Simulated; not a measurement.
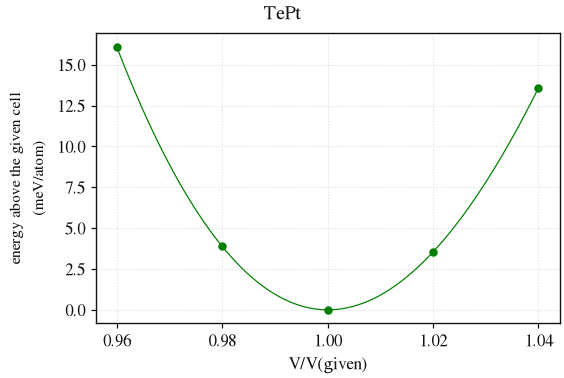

The picture above shows the energy above the given cell against V/V(given) for TePt, space group P6_3/mmc (No. 194).

The given structure:
```
CELL_PARAMETERS angstrom
4.23070 0.00000 0.00000
-2.11535 3.66390 0.00000
0.00000 0.00000 5.57282
ATOMIC_POSITIONS crystal
Te 0.33333 0.66667 0.25000
Te 0.66667 0.33333 0.75000
Pt 0.00000 0.00000 0.00000
Pt 0.00000 0.00000 0.50000
```

How it was computed, with an electronic-structure code: plane-wave density functional theory, PAW datasets, Gaussian smearing 0.05 eV: equation of state, the given zero-pressure cell scaled in volume with shape and atoms relaxed. Level: r2SCAN with rVV10, collinear spin. The state reached is without moments.

exact exchange fraction 0; fraction rule fixed; exchange screening 0 1/Å; wave cutoff 500 eV; k mesh 6×6×4.

V(given) is 21.60 Å³/atom.

Where does the curve of the energy above the given cell have its lowest point?

Answer. The lowest computed point is at V/V(given) 1.00 (0.00 meV/atom).

What does the calculation give for the bulk modulus?

Answer. 137 GPa.

What does the calculation give for the bulk modulus pressure slope?

Answer. 5.17.

Caveats: no spin-orbit coupling, which matters for these elements; in some of the runs the starting moments died away.

Run times: 5 of the runs behind this (inputs of 4 atoms) needed 23 to 39 s of wall time each (median 31 s), on 4 threads of Arm Neoverse V1. Launch command: `dft run input.yaml --threads 4 --pin off --max-ram 8192MiB --backend cpu --events-out ev --progress --plain --runs-dir out`. The hosts were shared, so the times are rough. The program was a development build.
